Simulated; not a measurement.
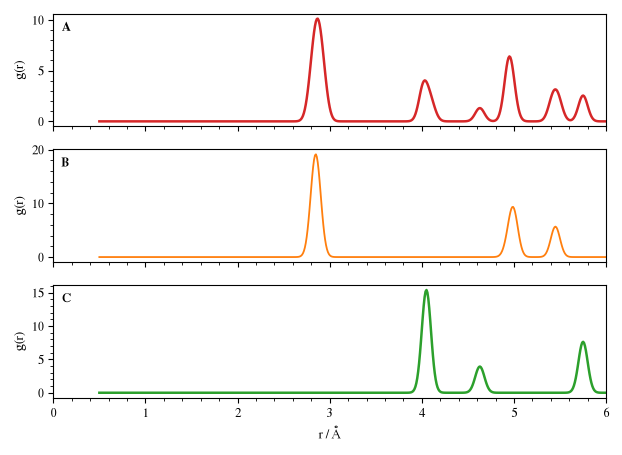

Element-resolved g(r), computed from the atomic positions of Ti3Al, each distance broadened by a Gaussian of σ = 0.05 Å. Basis of the simulation: the geometry relaxed with DFT r2SCAN, scalar-relativistic, plane waves, PAW.

```xyz
8
Lattice="5.7470 0.0000 0.0000 -2.8735 4.9770 0.0000 0.0000 0.0000 4.6311" Properties=species:S:1:pos:R:3 pbc="T T T"
Ti    4.2800    0.8470    1.1578
Ti    1.4065    4.1301    3.4733
Ti    2.8735    3.2831    1.1578
Ti   -1.4065    4.1301    3.4733
Ti    1.4670    0.8470    1.1578
Ti    0.0000    1.6940    3.4733
Al    0.0000    3.3180    1.1578
Al    2.8735    1.6590    3.4733
```

> The panels are unlabelled. Name the pair for each.

panel A is Ti–Ti (first distance 2.81 Å); panel B is Ti–Al (first distance 2.83 Å); panel C is Al–Al (first distance 4.05 Å).

> Tabulate the first and second shells, merging distances less than 0.12 Å apart and averaging over sites.

```json
{"pair": "Ti–Ti", "first shell (Å)": "2.81–2.93", "neighbours in it": "8 Ti per Ti", "second shell (Å)": "4.02–4.10", "neighbours in the second": "6"}
{"pair": "Ti–Al", "first shell (Å)": "2.83–2.87", "neighbours in it": "4 Al per Ti", "second shell (Å)": "4.94–5.01", "neighbours in the second": "6"}
{"pair": "Al–Al", "first shell (Å)": "4.05", "neighbours in it": "6 Al per Al", "second shell (Å)": "4.63", "neighbours in the second": "2"}
```

The r2SCAN cell relaxation behind this (8 atoms in its input) took 3 min on one thread (processor not recorded). The program was a development build.
